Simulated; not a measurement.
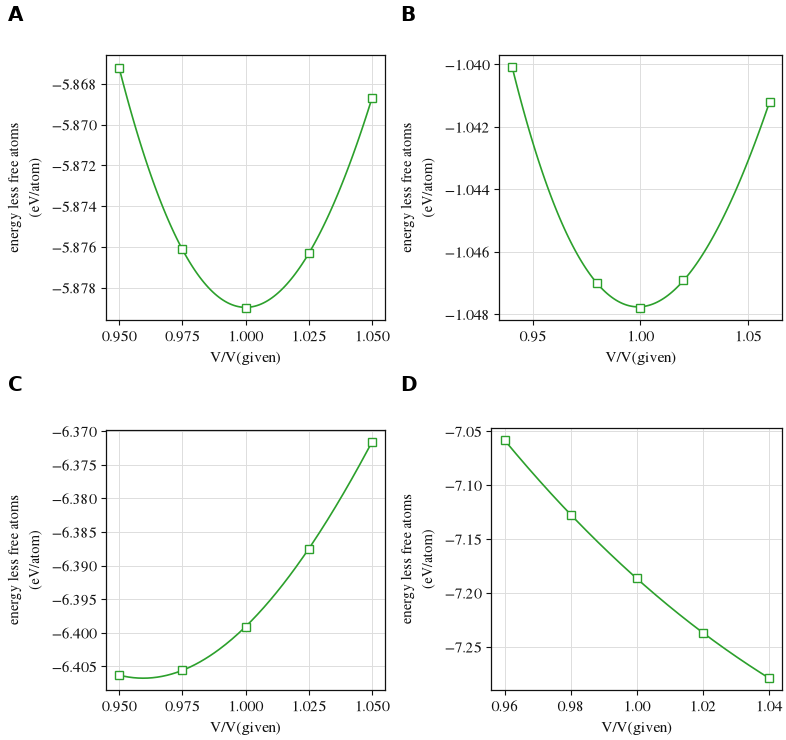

Each panel shows the energy less free atoms against V/V(given) for one of these solids: CaO, Fm-3m (No. 225), 14.7 Å³/atom; F, Pm-3m (No. 221), 10.6 Å³/atom; Ti, Pm-3m (No. 221), 18.4 Å³/atom; ZrB, Fm-3m (No. 225), 12.6 Å³/atom.

How it was computed, with an electronic-structure code: periodic Kohn-Sham DFT of a crystal at fixed atoms, scaled to the stated factor times the given cell; pressure positive in compression, energy less spherical unpolarised free atoms. Level: PBE.

### Which panel belongs to which solid?

A is Ti (energy less free atoms from −5.8790 eV/atom to −5.8672 eV/atom, V0 18.41 Å³/atom, B0 76.5 GPa); B is F (energy less free atoms from −1.0478 eV/atom to −1.0401 eV/atom, V0 10.55 Å³/atom, B0 60.2 GPa); C is CaO (energy less free atoms from −6.4063 eV/atom to −6.3716 eV/atom); D is ZrB (energy less free atoms from −7.2791 eV/atom to −7.0584 eV/atom).

For ZrB, limits of the calculation: the volumes run don't bracket the minimum of the energy, so any equilibrium value is extrapolated.

Cost: 20 timed runs behind this took 1.9 to 20 s of wall time each (median 3.6 s), on one thread (processor not recorded). The program was a development build.
